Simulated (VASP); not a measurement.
Crystal: Nb2PC, coordinates from a relaxation with VASP 6.6.1, VASP Kohn-Sham DFT of a periodic cell, r2SCAN, VASP PAW PBE potentials, recommended.

```cif
data_structure
_symmetry_space_group_name_H-M 'P6_3/mmc'
_symmetry_Int_Tables_number 194
_cell_length_a 3.3056
_cell_length_b 3.3056
_cell_length_c 11.5288
_cell_angle_alpha 90.000
_cell_angle_beta 90.000
_cell_angle_gamma 120.000
_cell_volume 109.10
loop_
_atom_site_label
_atom_site_type_symbol
_atom_site_symmetry_multiplicity
_atom_site_Wyckoff_symbol
_atom_site_fract_x
_atom_site_fract_y
_atom_site_fract_z
_atom_site_occupancy
Nb1 Nb 4 f 0.33333 0.66667 0.09978 1
P1 P 2 d 0.33333 0.66667 0.75000 1
C1 C 2 a 0.00000 0.00000 0.00000 1
```

What does its first Brillouin zone look like, and which path through it is standard?

It has a primitive hexagonal lattice (hP; extended symbol hP2). The zone is a hexagonal prism in its combinatorial type: 8 faces (6 with 4 edges, 2 with 6 edges), 18 edges, 12 vertices. Path: Γ–M–K–Γ–A–L–H–A | L–M | H–K.

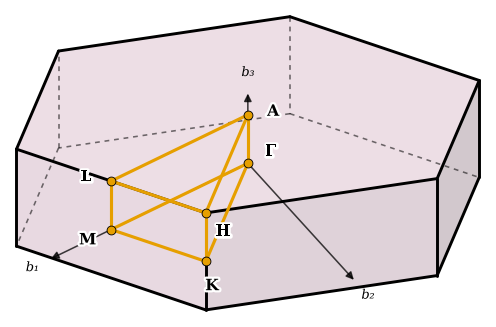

Labels and path follow the convention of Hinuma et al. (2017), as computed by seekpath; the arrows show the directions of the reciprocal primitive vectors b₁, b₂, b₃, in which coordinates are given; lengths include the factor 2π.

```json
{"point": "Γ", "k₁": "0", "k₂": "0", "k₃": "0", "length of k (1/Å)": "0.000"}
{"point": "A", "k₁": "0", "k₂": "0", "k₃": "1/2", "length of k (1/Å)": "0.272"}
{"point": "K", "k₁": "1/3", "k₂": "1/3", "k₃": "0", "length of k (1/Å)": "1.267"}
{"point": "H", "k₁": "1/3", "k₂": "1/3", "k₃": "1/2", "length of k (1/Å)": "1.296"}
{"point": "M", "k₁": "1/2", "k₂": "0", "k₃": "0", "length of k (1/Å)": "1.097"}
{"point": "L", "k₁": "1/2", "k₂": "0", "k₃": "1/2", "length of k (1/Å)": "1.131"}
```

Cost: the r2SCAN cell relaxation behind this (8 atoms in its input) needed 19 min on one MPI rank of AMD EPYC 9R45 (Zen 5). The command was `mpirun -np 1 vasp_std > vasp.out`. The host was shared with other jobs.
